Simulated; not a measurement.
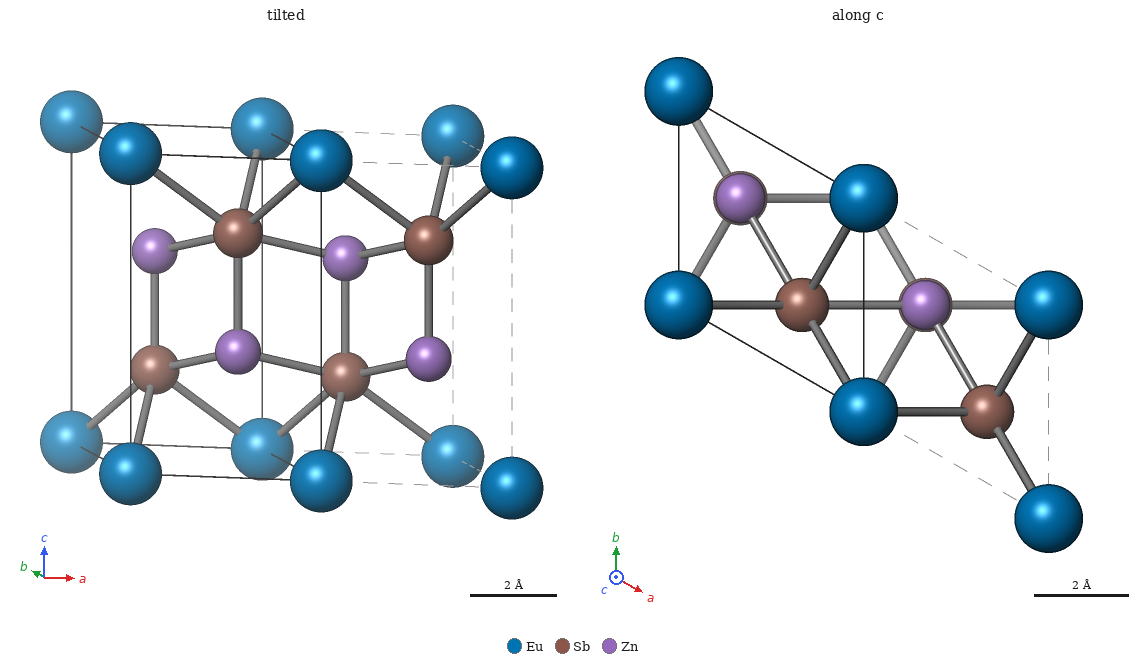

Structure drawing (ball-and-stick), viewed slightly off an axis and along the c axis. The drawing covers 2×1×1 cells, and the solid lines enclose one conventional unit cell.

EuZn₂Sb₂, space group P-3m1 (No. 164), a = 4.56 Å, b = 4.56 Å, c = 7.59 Å, α = 90.00°, β = 90.00°, γ = 120.00°.

The calculation used an electronic-structure code, DFT PBE+U, scalar-relativistic, plane waves, PAW, with a 420 eV plane-wave basis, Brillouin-zone sampling on a 6×6×4 mesh, Gaussian smearing of 0.05 eV, U_eff = 6.00 eV on Eu f, collinear spins. The state is ferromagnetic, in a cell of 5 atoms.

> What is the electronic character?

A metal: bands cross the Fermi level.

> How far is the cell from zero pressure?

The computed pressure is 0.0 GPa, close to zero.

Origin of the cell: a structure listed in the Materials Project. Earlier steps of the study, as a rule a relaxation of our own, may have changed the cell and positions, so they can lie some per cent off the listed ones. It went into a calculation with the program.

The PBE+U single point behind this (5 atoms in its input) needed 8.4 s of wall time on 4 threads of Arm Neoverse V1, with a peak memory of 0.76 GiB. The host was shared, so the time is rough. The program was a development build.
